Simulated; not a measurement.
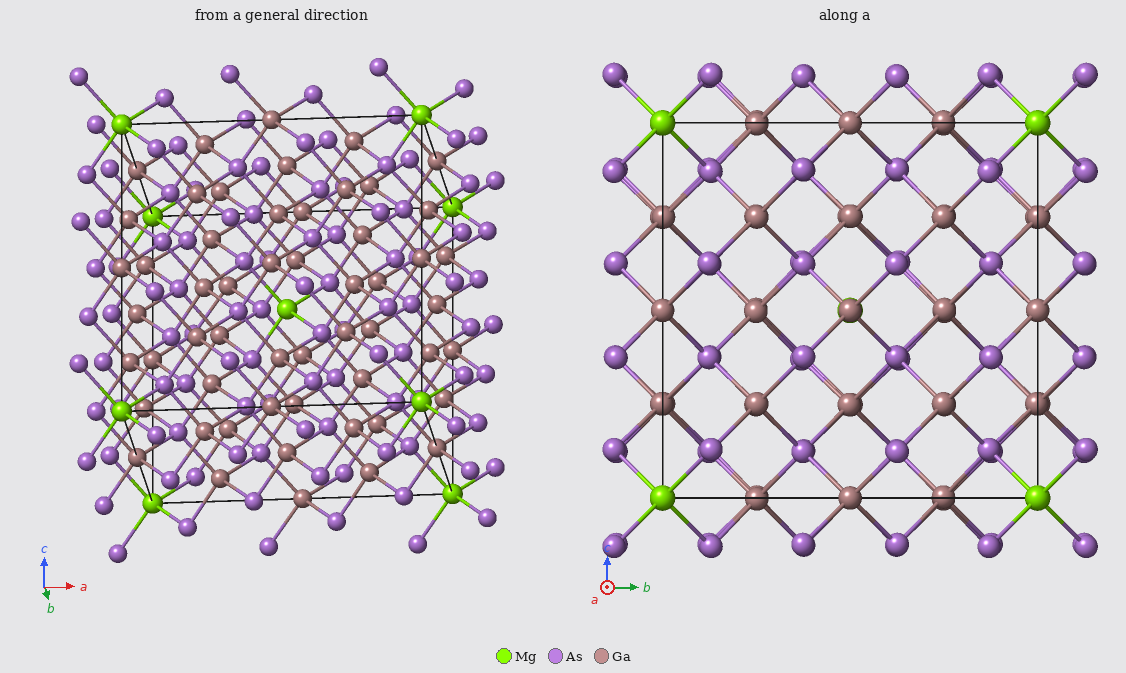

An orthographic ball-and-stick view of the structure, from a general direction and along the a axis. The outline marks the drawn cell (a repeat of the simulation cell). Some atoms of the next cells are drawn as well.

A stick is drawn for As–Ga up to 3.07 Å, As–Mg up to 3.20 Å (cut-off distances).

The composition is MgGa$_{15}$As$_{16}$.

Question: What is the coordination of Ga?

Answer: Four As in a tetrahedral arrangement.

Question: Describe the environment of the Mg atoms.

Answer: Four As in a tetrahedral arrangement.

Question: What kind of network do the bonds form?

Answer: The bonds build a three-dimensional framework.

The model was built from a structure listed in the Materials Project, repeated into a supercell with a point defect put in. The atoms were relaxed in a fixed cell with DFT PBEsol, scalar-relativistic, plane waves, PAW.

The PBEsol relaxation behind this (32 atoms in its input) took 48 min of wall time on 4 threads of Arm Neoverse N1, with a peak memory of 6.1 GiB. The host was shared, so the time is rough. The program was a development build.
